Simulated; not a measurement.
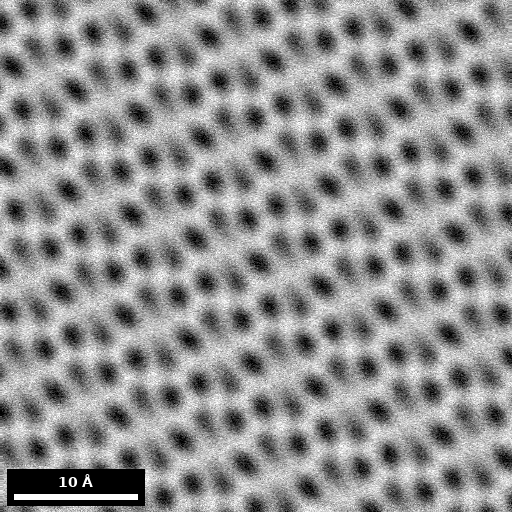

HRTEM-like image of Cs$_{3}$HSe$_{2}$O$_{8}$ (C2/m, No. 12). Simulated in the weak-phase-object approximation with neutral-atom potentials: 200 kV, Cs = 0.50 mm, defocus −425 Å (negative is underfocus), defocus spread 30 Å, aperture 0.51 1/Å. Shot noise and a slight drift were added. Structure: the geometry relaxed with DFT, PAW plane waves, r2scan.

```
Cs Se O H
1.0
    10.91322    0.00000    0.00000
     0.00000    6.39450    0.00000
    -3.15525    0.00000    7.83120
Cs Se O H
6 4 16 2
Direct
  0.00000 0.00000 0.00000
  0.19702 0.00000 0.60861
  0.80298 0.00000 0.39139
  0.50000 0.50000 0.00000
  0.69702 0.50000 0.60861
  0.30298 0.50000 0.39139
  0.42996 0.00000 0.23597
  0.57004 0.00000 0.76403
  0.92996 0.50000 0.23597
  0.07004 0.50000 0.76403
  0.48356 0.21213 0.68891
  0.51644 0.21213 0.31109
  0.51644 0.78787 0.31109
  0.48356 0.78787 0.68891
  0.39584 0.00000 0.02133
  0.60416 0.00000 0.97867
  0.28906 0.00000 0.26176
  0.71094 0.00000 0.73824
  0.98356 0.71213 0.68891
  0.01644 0.71213 0.31109
  0.01644 0.28787 0.31109
  0.98356 0.28787 0.68891
  0.89584 0.50000 0.02133
  0.10416 0.50000 0.97867
  0.78906 0.50000 0.26176
  0.21094 0.50000 0.73824
  0.50000 0.00000 0.00000
  0.00000 0.50000 0.00000
```

Question: Which beam direction gives this image, [111], [010], [021] or [100]? (Directions equivalent by symmetry count as one.)

Answer: [010]. The projected cells are 3.97 × 5.53 Å, 102° for [111]; 5.46 × 8.16 Å, 106° for [010]; 3.52 × 5.06 Å, 91° for [021]; 3.20 × 7.83 Å, 90° for [100], and the image repeats as the [010] one does.

Run time: the run behind this (14 atoms in its input) took 2 min on 2 threads of Intel Xeon Platinum 8488C (Sapphire Rapids). Launch command: `dft run input.yaml --threads 2 --pin off --max-ram 3584MiB --backend cpu --events-out ev --progress --plain --runs-dir out`. The host was shared with other jobs. The program was a development build.
